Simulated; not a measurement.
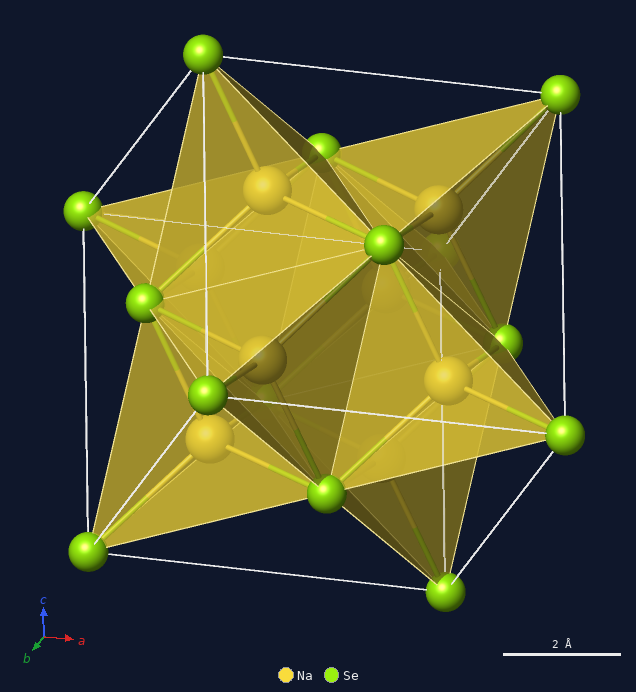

An orthographic polyhedral view of the structure, from a general direction. The wireframe shows the drawn cell (a repeat of the simulation cell).

Describe the crystal.

Formula: Na2Se. All rotations and mirrors are lost; the group is P1. It is a distorted form of a face-centred cubic structure, space group Fm-3m (No. 225) within 0.45 Å: antifluorite. With Z = 4, the cell contains 8 Na, 4 Se. The polyhedra are NaSe4 tetrahedra; they share corners and edges. Na is coordinated by four Se in a tetrahedral arrangement at about 2.8 to 2.9 Å. Se is coordinated by eight Na in a cubic arrangement at about 2.8 to 2.9 Å. The bonds build a three-dimensional framework.

It goes back to a structure as deposited in the Crystallography Open Database. The cell was then strained or its atoms displaced on purpose. A calculation with the program used it as input.

Timing: the PBEsol single point behind this (3 atoms in its input) needed 81 s (wall time) on one thread (processor not recorded). The command was `dft run input.yaml --threads 1 --pin off --max-ram 1331MiB --backend cpu --events-out ev --progress --plain --runs-dir out`. The program was a development build.
